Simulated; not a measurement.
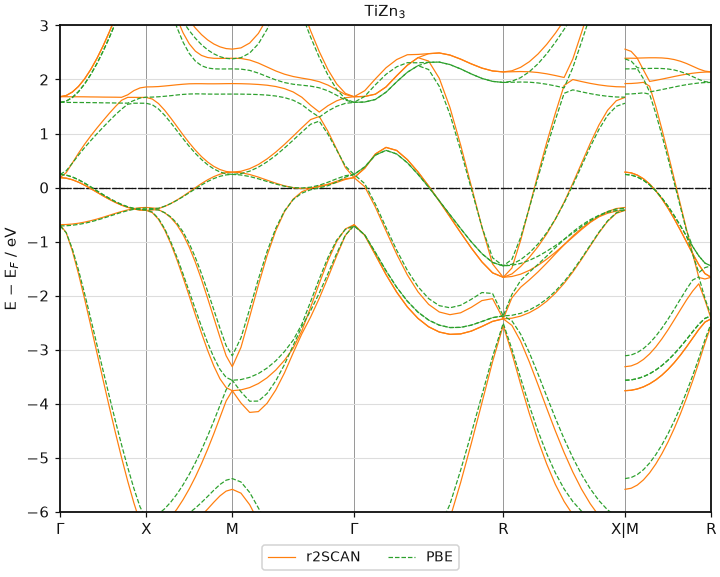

Band structures of TiZn3, space group Pm-3m, 4 atoms in the cell (cubic a = 3.881 Å), by two methods on the same cell. Each is counted from its own Fermi level.

What changes from one method to the other?

Both give a metal. Levels within 1 eV of the Fermi level in either run differ by 0.03 eV on average and by 0.11 eV at most (between M and R). Filled levels 1 to 5 eV under it lie 0.14 eV deeper on average in r2SCAN than in PBE.

Settings. r2SCAN: built-in PAW, no spin polarisation, no spin-orbit coupling, 5×5×5 k mesh, 500 eV cutoff, Fermi-Dirac smearing of 0.05 eV. PBE: built-in PAW, no spin polarisation, no spin-orbit coupling, 5×5×5 k mesh, 420 eV cutoff, Fermi-Dirac smearing of 0.05 eV.

Bands are joined in order of energy. The k mesh is thin for a metal, so its Fermi level is uncertain. The cell comes from a database of computed structures, and whether it is the stable form of this composition wasn't checked. r2SCAN: the PAW data sets were made with another functional.

Wall time of the runs with 4 atoms in the input: PBE band structure, 3.1 s; r2SCAN band structure, 6.7 s. They ran on 2 threads of Arm Neoverse V1. This isn't a like-for-like benchmark. The hosts were shared, so the times are rough. The program was a development build.
